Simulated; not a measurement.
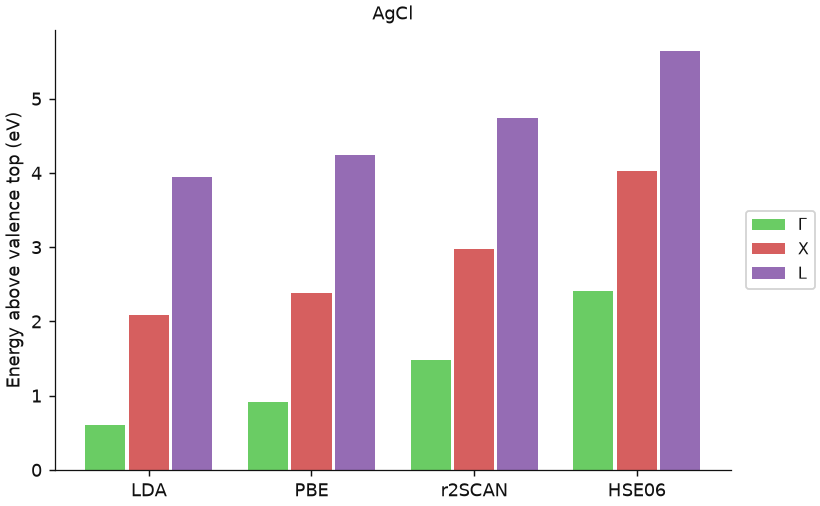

Lowest conduction level at each named k point, counted from the valence-band top at L, by several methods on one cell of rocksalt AgCl, space group Fm-3m, 2 atoms in the primitive cell, relaxed with r2SCAN; cubic a = 5.546 Å. All runs are without spin-orbit coupling and carry no moments.

| method | program | Γ (eV) | X (eV) | L (eV) |
| --- | --- | --- | --- | --- |
| LDA | unnamed code | 0.61 | 2.08 | 3.95 |
| PBE | unnamed code | 0.91 | 2.38 | 4.24 |
| r2SCAN | unnamed code | 1.48 | 2.97 | 4.74 |
| HSE06 | unnamed code | 2.41 | 4.02 | 5.64 |

Question: Estimate the r2SCANh values. It was run as: r2SCANh, built-in PAW set, 6×6×6 k mesh, 500 eV cutoff, fixed occupations.

Answer: Exact exchange opens the gap over the semilocal values shown, the highest of which is 1.48 eV (r2SCAN) at Γ. r2SCANh gives 2.27 eV at Γ, 3.84 eV at X and 5.51 eV at L, which is +1.36 eV from PBE at Γ.

Question: Does r2SCANh shift these levels rigidly from PBE?

Answer: The shifts are +1.36 eV at Γ, +1.46 eV at X and +1.27 eV at L, and at points that aren't plotted +1.48 eV (W): over the named points that both runs hold, a spread of 0.21 eV on a mean of 1.39 eV, so one shift describes them only roughly.

Question: How do the methods rank at Γ?

Answer: From low to high: LDA 0.61, PBE 0.91, r2SCAN 1.48, r2SCANh 2.27, HSE06 2.41 eV.

Settings. LDA: built-in PAW set, 8×8×8 k mesh, 420 eV cutoff, fixed occupations. PBE: built-in PAW set, 8×8×8 k mesh, 420 eV cutoff, Fermi-Dirac smearing of 0.02 eV. r2SCAN: built-in PAW set, 8×8×8 k mesh, 500 eV cutoff, fixed occupations. HSE06: built-in PAW set, 6×6×6 k mesh, 420 eV cutoff, fixed occupations.

These are five of the 7 methods that were run on this cell. LDA, r2SCAN, r2SCANh and HSE06: the PAW data sets were made with another functional. LDA, GGA and most meta-GGA functionals understate gaps. r2SCANh and HSE06: the k mesh is thin for exact exchange.

Wall time of the runs with 2 atoms in the input: LDA single point, 0.63 s on 2 threads; PBE single point, 0.71 s on 4 threads; r2SCAN single point, 1.6 s on 4 threads; HSE06 single point, 31 s on 4 threads; r2SCANh single point, 33 s on 2 threads. They ran on Arm Neoverse V1 (where recorded). Launch command of the longest: `dft run input.yaml --threads 2 --pin off --max-ram 2211MiB --backend cpu --events-out ev --progress --plain --runs-dir out`. This isn't a like-for-like benchmark. Some hosts were shared, so the times are rough. The program was a development build.
